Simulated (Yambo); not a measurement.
System: rocksalt LiCl, space group Fm-3m (No. 225), 2 atoms in the primitive cell; cubic a = 5.130 Å. Starting point: PBEsol, PseudoDojo 0.4.1 SR PBEsol standard, no spin polarisation, no spin-orbit coupling, 6×6×6 k mesh, 1007 eV cutoff, fixed occupations (Yambo 5.3.0). Many-body step: HF with cutoff of exchange and Vxc 74 Ry.

In PBEsol the smallest gap over these k points is 6.13 eV, with direct gaps of 6.13 eV at Γ.

What does HF give?

Answer. Over the k points that were corrected, the smallest gap goes from 6.13 eV in PBEsol (direct at Γ) to 14.98 eV in HF (direct at Γ), a change of +8.85 eV (+144 %).

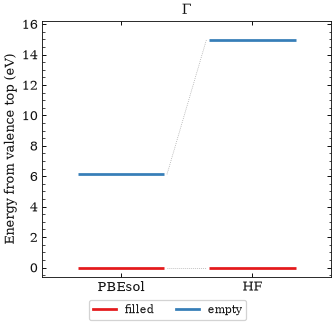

Levels at Γ in PBEsol and in HF, each set counted from its own valence top. Only the states that were corrected are drawn, so degenerate partners can be missing.

| k point | PBEsol direct gap (eV) | HF direct gap (eV) |
| --- | --- | --- |
| Γ | 6.13 | 14.98 |

Hartree-Fock has no screening and overstates gaps by far.

Timing: the Yambo run behind this (2 atoms in its input) took 0.86 s of wall time on one thread of Arm Neoverse V2. The host was shared with other jobs, which can slow a run. The ground-state run before it isn't counted.
